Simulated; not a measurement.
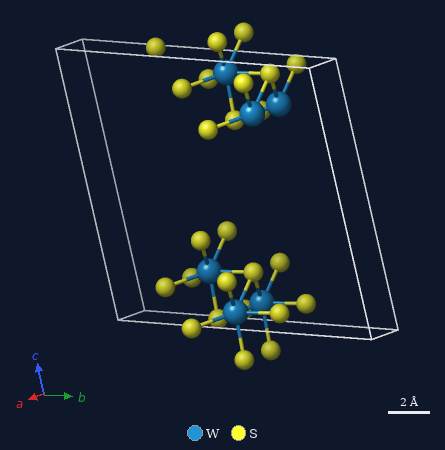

Ball-and-stick model, viewed from a general direction. The lines enclose the cell (the run's own, in a reduced setting); boundary atoms appear with their images. Some neighbours outside the box are added. Cell: a = 3.146 Å, b = 13.806 Å, c = 13.806 Å, α = 104.24°, β = 90.00°, γ = 90.00°.

Composition: WS$_{2}$. There are 12 atoms in the cell: 4 W, 8 S. Neighbours within bonding distance: W 4 to 6 (mean 5.5) and S 2 to 3 (mean 2.8). Some metal-metal contacts may not be counted. The bonds build WS2 chains along [100].

The cell started as a structure listed in the Materials Project. The cell was then strained or its atoms displaced on purpose. It was the input of a calculation with the program.

At this level of theory the cell isn't at rest (force components up to 1.6 eV/Å), so its distances can differ from those at equilibrium, the more so the softer the solid.

Timing: a run of the PBEsol single point behind this (12 atoms in its input) needed 31 s (wall time) on 2 threads of Intel Xeon 6975P-C (Granite Rapids), with a peak memory of 1.1 GiB. The host was shared, and the program was a development build.
